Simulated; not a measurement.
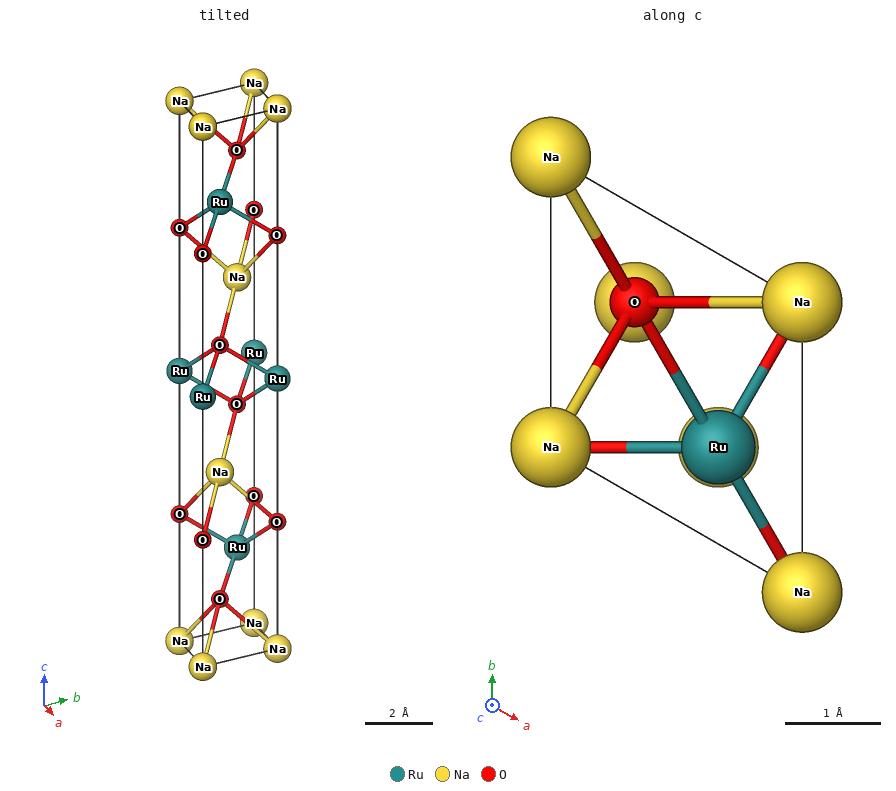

Structure drawing (ball-and-stick), viewed slightly off an axis and along the c axis. Thin lines show the conventional unit cell, with boundary atoms drawn in all their periodic places. Cell: a = 3.05 Å, b = 3.05 Å, c = 16.69 Å, α = 90.00°, β = 90.00°, γ = 120.00°.

Where the cell comes from: a structure as deposited in the Crystallography Open Database, scaled to 103.7 % of the listed volume. No relaxation was applied. The program was used for an electronic-structure calculation on it.

> Describe the arrangement of the atoms.

Formula: NaRuO2. Its lattice is rhombohedral (trigonal R), its space group R-3m (No. 166). The prototype is α-NaFeO₂ type. Cell content 3 Na, 3 Ru, 6 O; Z = 3. Each Ru atom is coordinated by six O in an octahedral arrangement at about 2.1 Å. Na sits among six O in a distorted octahedral arrangement at about 2.4 Å. O is coordinated by three Ru and three Na in a distorted octahedral arrangement (about 2.1 Å to Ru, 2.4 Å to Na). Some metal-metal contacts may not be counted. With all bonds counted the structure is a three-dimensional framework. Leaving out the bonds to Na, what remains is RuO2 layers parallel to (001).

Method used: DFT, PAW plane waves, r2SCAN, spin-orbit. It ran with an energy cutoff of 500 eV, k-points about 0.38 Å⁻¹ apart, Fermi-Dirac smearing of 0.1 eV, spinor wavefunctions.

> Which atoms carry magnetic moments in this run, and how do they order?

The state reached is ferromagnetic. Sizes: Ru 0.8 μB; net moment 2.0 μB in the run's cell of 8 atoms.

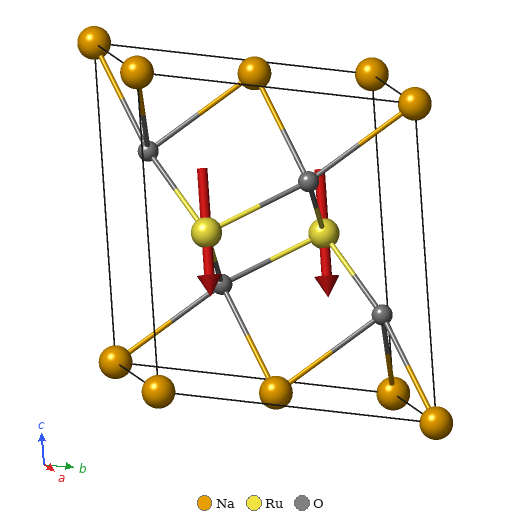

Site moments above 0.25 μB as arrows, small induced ones on non-metal atoms left out (red along the largest or up, blue against, purple across). The run's cell of 8 atoms is drawn in a reduced setting, so axes and origin can differ from the first picture.

> Classify it as metallic or gapped, with the value.

No gap: in this calculation bands cross the Fermi level.

> What net charge does each kind of atom have (Bader)?

Na +0.87 e; Ru +1.45 e; O -1.16 e.

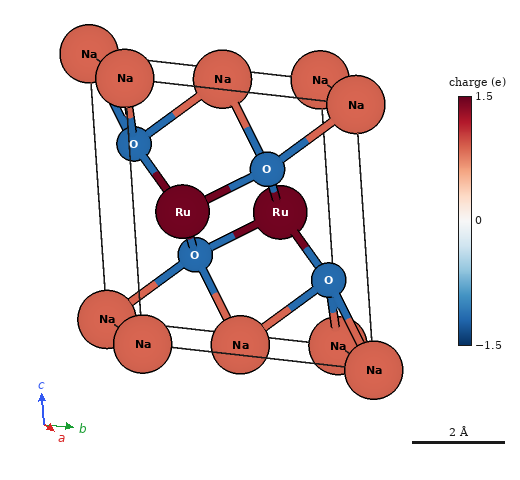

The atoms coloured by those charges. The run's cell of 8 atoms is drawn in a reduced setting, so axes and origin can differ from the first picture.

> Do the forces and the stress vanish for this geometry?

No. All forces vanish to within 0.01 eV/Å. The pressure is -5.2 GPa, so the cell would contract. The stress isn't hydrostatic: its largest component is 8.6 GPa in size.

Run time: the run behind this (8 atoms in its input) needed 42 s of wall time on 4 threads (processor not recorded). The program was a development build.
